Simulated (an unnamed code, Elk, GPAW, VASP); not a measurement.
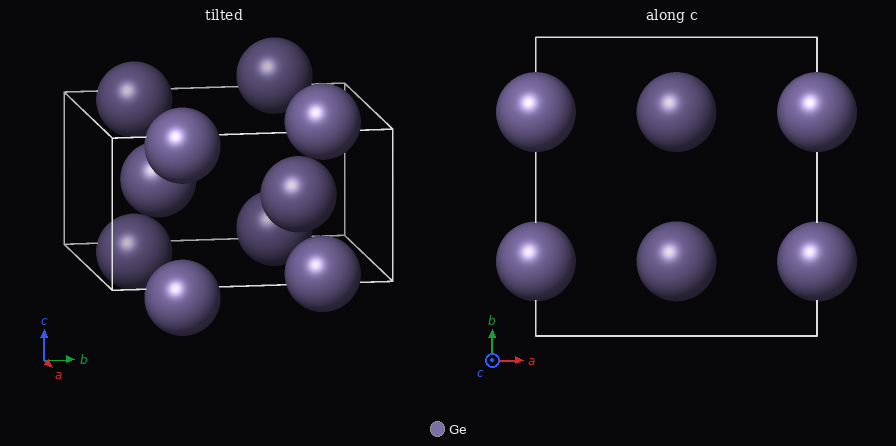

Ge, space group Imma (No. 74), a = 4.992 Å, b = 5.302 Å, c = 2.874 Å, α = 90.00°, β = 90.00°, γ = 90.00° (19.01 Å³/atom). The figure gives a spheres-only picture of the atoms, viewed slightly off an axis and along the c axis. Atoms at the boundary of the conventional unit cell (the box) are drawn once for each face, edge or corner they touch. The cell is a structure listed in the Materials Project. This isn't the form of Ge at room conditions, which is diamond.

The cell was scaled uniformly, at fixed shape and fractional positions, in four programs or potential sets. Alike in all runs: functional PBE; k mesh 11 × 11 × 11 on the run's cell of 2 atoms; occupations fermi-dirac, width 0.05 eV; no spin polarisation; no spin-orbit coupling.

Energies from VASP (PBE potentials, release 64 Ge_d):

| volume (Å³/atom) | E − E(lowest point) (meV/atom) |
| --- | --- |
| 17.874 | 27.71 |
| 18.254 | 14.67 |
| 18.634 | 6.01 |
| 19.014 | 1.26 |
| 19.395 | 0.00 |
| 19.775 | 1.85 |
| 20.155 | 6.46 |

Question: Fit a third-order Birch-Murnaghan equation of state to these points.

Answer: V0 = 19.35 Å³/atom, B0 = 67.4 GPa and B0′ = 4.8. V0 lies 1.8 % above the volume of the cell as given.

The same fit in all programs:

```tsv
program	V0 (Å³/atom)	B0 (GPa)	B0′
VASP (PBE potentials, release 64 Ge_d)	19.35	67.4	4.8
Elk (all-electron)	19.34	67.4	4.9
unnamed code (unnamed-code PAW soft_1)	?	?	?
GPAW (PAW data 1.2.1)	19.29	69.0	4.9
```

Question: What does the unnamed code (unnamed-code PAW soft_1) give?

Answer: V0 = 19.33 Å³/atom, B0 = 67.4 GPa and B0′ = 4.9. The other rows span 19.29 to 19.35 Å³/atom and 67.4 to 69.0 GPa.

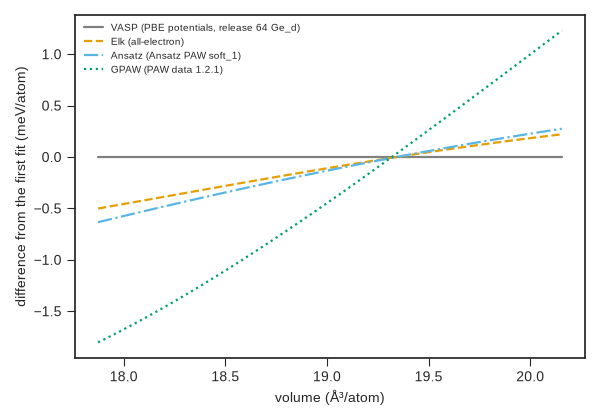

Each fitted curve, counted from its own minimum, less that of VASP (PBE potentials, release 64 Ge_d). With one functional throughout, the spread comes from potentials, basis sets and numerical settings; B0′ is uncertain by a few tenths over so narrow a range.

Caveat: the cell was scaled at fixed shape and fractional positions, which overstates the stiffness of a crystal with free parameters, most of all of layers and chains.

Run times:

|  | unnamed code |
| --- | --- |
| wall time | 34 s |
| run on | 1 thread |
| processor | Intel Xeon at 2.3 GHz |
| launch command | not recorded |

Each time is that of a single run on a host shared with other jobs, which can slow it. The unnamed code's time covers its whole scan over volumes. A run may also have computed things that aren't shown. The unnamed code was a development build.
